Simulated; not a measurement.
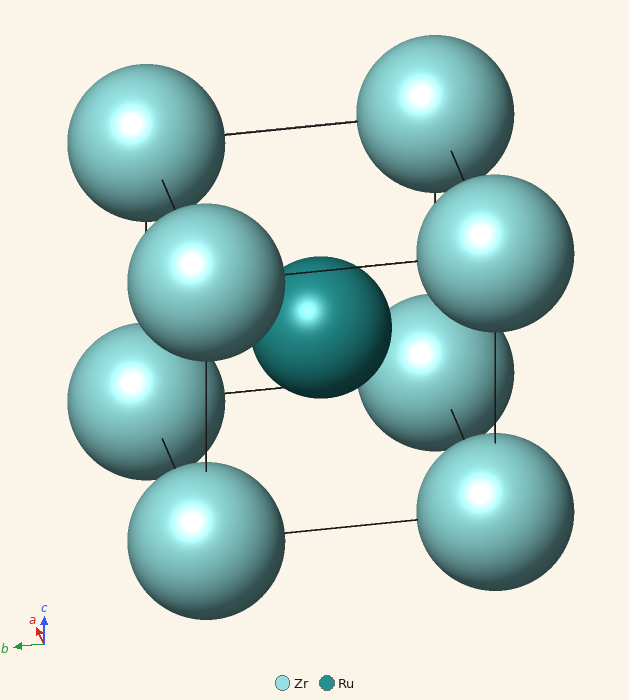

This spheres-only model is shown from a general direction. The conventional unit cell is outlined; an atom on or near a face, edge or corner is repeated at each equivalent position.

- The solid is ZrRu.
- Its lattice is primitive cubic, its space group Pm-3m (No. 221).
- Type of structure: caesium chloride (CsCl, B2) type.
- In the cell are 1 Zr, 1 Ru, which makes 1 formula unit.
- Each Zr has eight Ru in a cubic arrangement. The neighbours of Ru are eight Zr in a cubic arrangement. Some metal-metal contacts may not be counted.

Source of the structure: a structure as deposited in the Crystallography Open Database, with elements exchanged, so it need not be a known form of the compound. The final geometry of a relaxation with DFT PBE, scalar-relativistic, plane waves, PAW is shown.

The PBE cell relaxation behind this (2 atoms in its input) took 15 s (wall time) on one thread (processor not recorded). Command: `dft run input.yaml --threads 1 --pin off --max-ram 1331MiB --backend cpu --events-out ev --progress --plain --runs-dir out`. The program was a development build.
